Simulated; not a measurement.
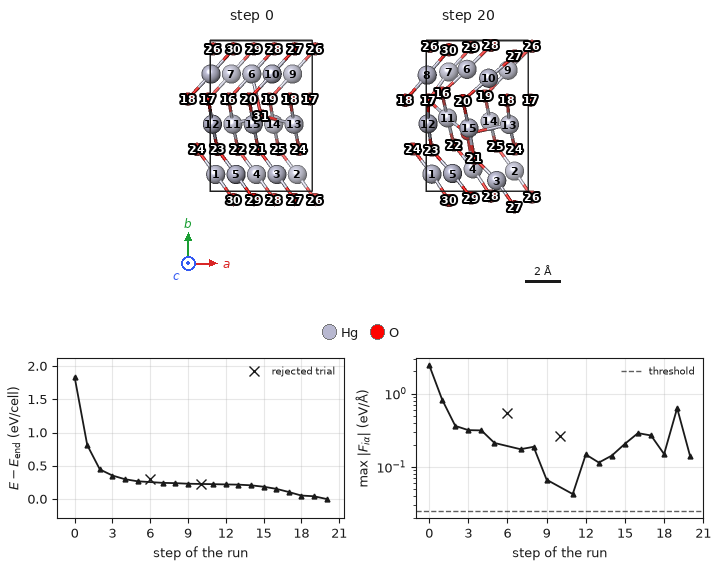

First and last geometry of a relaxation of a defect cell of composition Hg15O16, with the history of the run. A ball-and-stick model of the cell of the calculation (origin shifted), seen along the c axis.

Case: O interstitial, charge +0, atoms relaxed at the host's cell.

Theory: DFT PBE+D3(BJ), scalar-relativistic, plane waves, PAW. (plane-wave cutoff 420 eV; k-point mesh 3 × 2 × 3; occupations gaussian; smearing width 0.01 eV; mesh shifted by (0, 0.5, 0); no spin polarisation; atoms relaxed in a fixed cell; force threshold 0.025 eV/Å; at most 45 steps)

> What do the curves and the structures tell?

The run was cut off at its time limit before the relaxation converged, so the last structure is only a point on the way. The atom that moves furthest is O31 (1.24 Å along [−2 −2 −1]). By element the largest moves are O 1.24 Å, Hg 0.51 Å. The cell doesn't change. Some distances before and after: Hg4–O31 3.895 → 2.512 Å, Hg6–O31 2.543 → 3.779 Å, Hg11–O17 2.913 → 2.181 Å, Hg13–O31 2.097 → 2.542 Å. New near contacts form: Hg11–O17 (2.91 → 2.18 Å). Among the angles between lasting bonds that change: O22–Hg11–O31 117.7° → 85.9°, O16–Hg11–O31 60.6° → 88.6°, Hg3–O21–Hg15 107.3° → 119.9°. After 18 accepted moves (20 points after the start) the energy has fallen by 1.831 eV per cell of the calculation. The largest force component goes from 2.4 to 0.14 eV/Å. The line search rejected the trial steps at points 6, 10 of the run, counted from 0.

Limits of the set-up: the periodic images lie only 6.3 Å apart, so the values are limited by the cell's size.

Run time: the PBE+D3(BJ) relaxation behind this (31 atoms in its input) was stopped at its time limit after 21 min of wall time on 4 threads (processor not recorded). The program was a development build.
